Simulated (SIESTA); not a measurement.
## A series of single points on AlN

System: AlN (F-43m, 2 atoms in the cell).
Method: Kohn-Sham DFT of a periodic cell, PBE, PseudoDojo 0.4 standard, converted to PSML, no spin polarisation (SIESTA 5.4.2).

The 7 runs differ only in the geometry, by an even scaling of the cell at fixed fractional positions. The structure derives from a Materials Project entry.

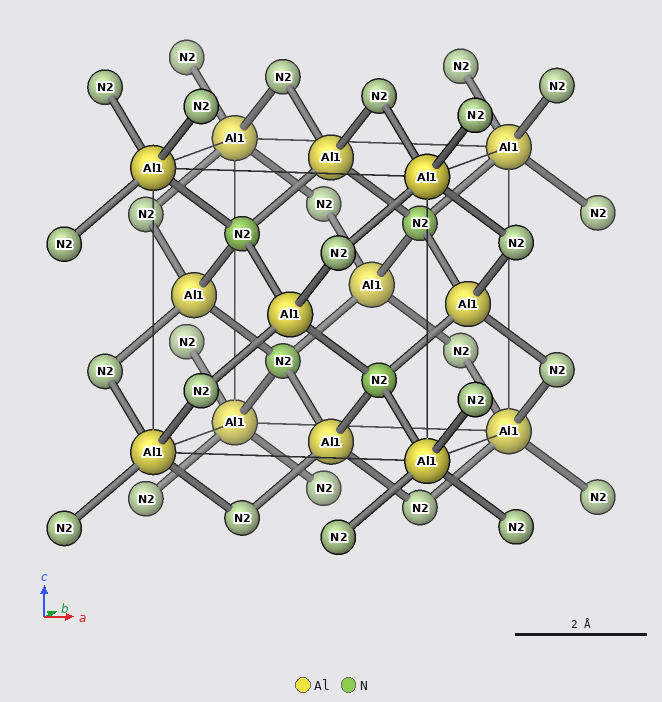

Figure 1. The structure of run 4 (ball-and-stick view of the cell 4 times as large as that of the calculation, set on its symmetry axes, seen slightly off an axis; neighbours outside the cell are drawn fainter; atoms are numbered from 1 in the order of the input). An atom can appear more than once, as a periodic image.

## Input of run 4
```
SystemName                      AlN
SystemLabel                     AlN
NumberOfSpecies                 2
NumberOfAtoms                   2
%block ChemicalSpeciesLabel
  1  13 Al
  2   7 N
%endblock ChemicalSpeciesLabel

LatticeConstant                 1.0 Ang
%block LatticeVectors
     0.0000000000     2.1839935596     2.1839935596
     2.1839935596     0.0000000000     2.1839935596
     2.1839935596     2.1839935596     0.0000000000
%endblock LatticeVectors
AtomicCoordinatesFormat         Fractional
%block AtomicCoordinatesAndAtomicSpecies
     0.0000000000     0.0000000000     0.0000000000  1  Al
     0.2500000000     0.2500000000     0.2500000000  2  N
%endblock AtomicCoordinatesAndAtomicSpecies

%block kgrid.MonkhorstPack
   10   0   0  0.0
    0  10   0  0.0
    0   0  10  0.0
%endblock kgrid.MonkhorstPack
XC.Functional                   GGA
XC.Authors                      PBE
PAO.BasisSize                   DZP
PAO.EnergyShift                 0.003 Ry
Mesh.Cutoff                     800 Ry
OccupationFunction              FD
ElectronicTemperature           0.05 eV
MaxSCFIterations                120
SCF.MustConverge                false
SCF.Mixer.Method                Pulay
SCF.Mixer.Weight                0.25
SCF.Mixer.History               8
SCF.DM.Tolerance                5.0e-05
SCF.H.Tolerance                 1.0e-03 eV
WriteForces                     true
Charge.Mulliken                 end
Charge.Hirshfeld                end
Charge.Voronoi                  end
SaveRho                         true
SaveElectrostaticPotential      true
```

Command:
```bash
siesta AlN.fdf > AlN.out 2>&1
```

Lattice vectors (Å) and fractional positions of run 4:
```
   0.000000    2.183994    2.183994
   2.183994    0.000000    2.183994
   2.183994    2.183994    0.000000
Al  0.000000  0.000000  0.000000
N   0.250000  0.250000  0.250000
```

Run 3 has the same physical settings and fractional positions; its lattice vectors (Å) are:
```
   0.000000    2.169335    2.169335
   2.169335    0.000000    2.169335
   2.169335    2.169335    0.000000
```

## Results, with one run withheld

| run | volume per atom (Å³) | free energy per atom, from the lowest run given (meV) | pressure (GPa) | gap on the mesh (eV) |
| --- | --- | --- | --- | --- |
| 1 | 9.792 | 57.33 | 20.93 | 3.26 |
| 2 | 10.001 | 33.67 | 15.58 | 3.26 |
| 3 | 10.209 | ? | ? | ? |
| 4 | 10.417 | 5.70 | 6.23 | 3.26 |
| 5 | 10.626 | 0.31 | 2.13 | 3.25 |
| 6 | 10.834 | 0.00 | −1.59 | 3.24 |
| 7 | 11.042 | 4.35 | −5.00 | 3.24 |

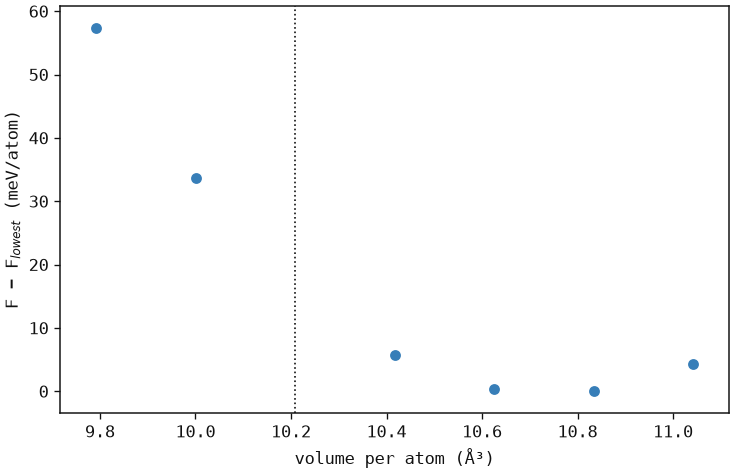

Figure 2. Free energy per atom of the runs given; the dotted line marks run 3.

Estimate the energy of run 3 from the others.

A cubic polynomial in V^(−2/3) (the Birch–Murnaghan form), fitted to the 6 runs given, misses them by at most 0.02 meV per atom. With x = V^(−2/3) − 0.20940 Å⁻², it reads F = 5.0064 + 2731.2 x + 3.3827e+05 x² − 5.2162e+05 x³ (meV per atom). At run 3 it gives 16.67 meV per atom, and the run itself gives 16.64. The slope of the fit gives a pressure −dF/dV of 10.69 GPa there, and the run prints 10.71 GPa. The fit has its minimum at 10.742 Å³ per atom, where V d²F/dV² gives 193 GPa: the bulk modulus at this level, since symmetry fixes the shape and the positions.

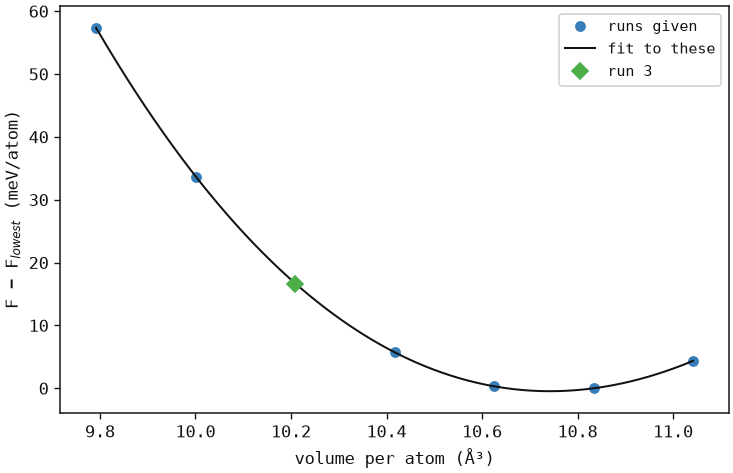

Figure 3. The fit and the withheld run.

## Some lines of the output (run 3)
```
[...]
outcell: Cell volume (Ang**3)        :     20.4179
stepf: Fermi-Dirac step function
siesta: Etot    =      -344.718729
siesta: FreeEng =      -344.718729
        iscf     Eharris(eV)        E_KS(eV)     FreeEng(eV)     dDmax    Ef(eV) dHmax(eV)
siesta: E_KS(eV) =             -347.7354
siesta: E_KS - E_eggbox =      -347.7354
siesta: Etot    =      -347.735370
siesta: FreeEng =      -347.735370
siesta:         Fermi =      -6.713166
siesta: Cell volume =         20.417856 Ang**3
    Orbital volume contribution        =           2.250350 eV
```

Notes: Points of doubt noted for this run: mulliken charges mean little with such far-reaching orbitals. With a small basis of atomic orbitals these values can differ much from converged plane-wave results.

Timing: 7 timed runs behind this (PBE single point; inputs of 2 atoms) took 92 s to 1.9 min of wall time each (median 1.8 min), on one thread of Arm Neoverse V1. The hosts were shared with other jobs, which can slow a run.
